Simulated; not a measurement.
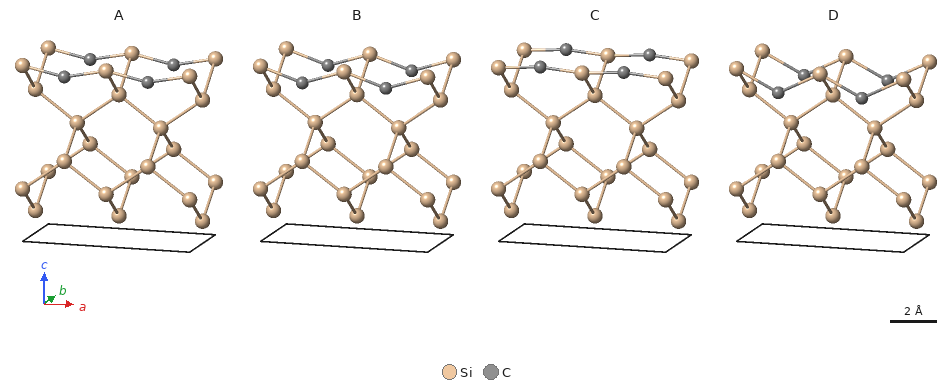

4 geometries from one constrained relaxation of a slab of composition Si₆C (cut from the Fd-3m phase), in shuffled order. Style: ball-and-stick. Shown: the 2 × 1 repeat of the cell, outlined in the plane, without the vacuum, slightly off an axis.

Case: C put at a bridge Si-Si site. The slab is the (1 0 0) face of Si with C on it. 3 atoms are held fixed.

Level of theory: DFT PBEsol, scalar-relativistic, plane waves, PAW. Settings: plane-wave cutoff 420 eV; k-point mesh 8 × 8 × 1; occupations gaussian; smearing width 0.05 eV; collinear spin; dipole correction; atoms relaxed in a fixed cell; force threshold 0.03 eV/Å; at most 70 steps.

Order the frames from highest to lowest energy.

D, B, A, C. They are steps 0, 4, 6, 10, at +0.784 eV per cell of the calculation, +0.502 eV per cell of the calculation, +0.293 eV per cell of the calculation relative to the last. After 10 geometry steps the energy has fallen by 0.784 eV per cell of the calculation. Largest force component left free by the constraints: 0.57 eV/Å at the start, 0.0035 eV/Å at the end. The atom that moves furthest is the C atom (1.16 Å along the normal (+c)). By element the largest moves are C 1.16 Å, Si 0.05 Å. The lattice vectors keep their values. Some distances before and after: C–Si 2.587 → 3.476 Å, C–Si 2.147 → 1.927 Å, Si–Si 2.337 → 2.372 Å, Si–Si 2.348 → 2.343 Å. Bond angles that change, for instance: C–Si–C 126.9° → 171.1°, Si–C–Si 126.9° → 171.1°, Si–Si–C 75.2° → 92.6°. The program noted that the starting moments weren't kept. The run may lie on a higher electronic state than the lowest, so the end point isn't shown to be the ground-state structure.

Limits of the set-up: the periodic images lie only 3.8 Å apart, so the values are limited by the cell's size.

The PBEsol relaxation behind this (7 atoms in its input) needed 7.2 min of wall time on one thread of AMD EPYC 9R45 (Zen 5), with a peak memory of 0.79 GiB. The command was `dft run input.yaml --threads 1 --pin off --max-ram 2560MiB --backend cpu --events-out ev --progress --plain --runs-dir out`. The host was shared with other jobs. The program was a development build.
